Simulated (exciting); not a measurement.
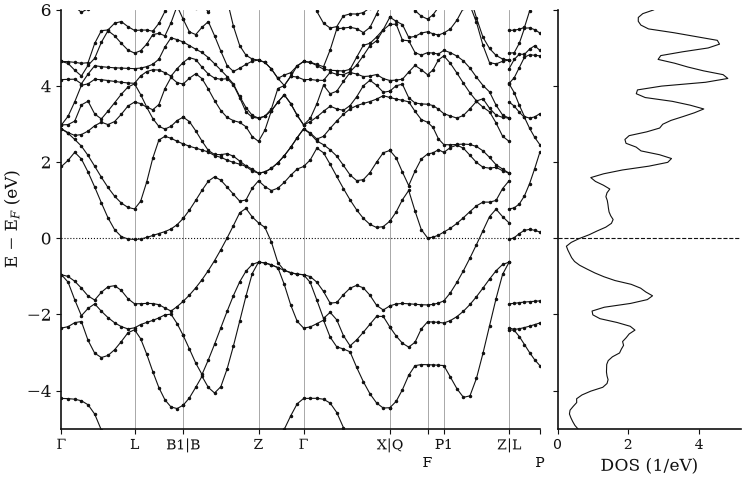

Band structure and density of states. Energies are counted from the Fermi level.

Structure: CaSi2, space group R-3m, 3 atoms in the primitive cell; a = 3.838 Å, c = 15.836 Å (hexagonal axes).

Computed with exciting: LDA, all-electron LAPW+lo, shipped species files, valence relativity iora*, no spin polarisation, no spin-orbit coupling, 8×8×8 k mesh, Fermi-Dirac smearing of 0.05 eV.

Question: Does this material conduct, going by its bands?

Answer: A metal: bands cross the Fermi level along this path.

Question: By band count a gap could open at this filling. What closes it?

Answer: The last band that the electron count would fill rises to 0.78 eV above the Fermi level between B and Z, leaving holes there, and the next band dips to 0.03 eV below it at L, holding electrons: an overlap of 0.82 eV.

Question: What is the density of states at the Fermi level?

Answer: The density of states is about 0.65 per eV and cell at the Fermi level (mean within 0.1 eV) and changes fast nearby: within 0.3 eV it runs from 0.25 to 1.4 per eV and cell.

The cell is a database's computed one. Bands are joined in order of energy, so crossings between the computed points show as kinks or gaps. In reduced coordinates of the cell that was run, L is (0.5, 0, 0), B1 is (0.5, 0.196, −0.196), B is (0.804, 0.5, 0.196), Z is (0.5, 0.5, 0.5), X is (0.348, 0, −0.348), Q is (0.652, 0.348, 0), F is (0.5, 0.5, 0), P1 is (0.652, 0.652, 0.196) and P is (0.804, 0.348, 0.348).

Time and hardware: the LDA band structure behind this (3 atoms in its input) took 5.6 min of wall time on one thread of Arm Neoverse V1. Launch command: `OMP_NUM_THREADS=1 exciting_smp`. The host was shared with other jobs, which can slow a run.
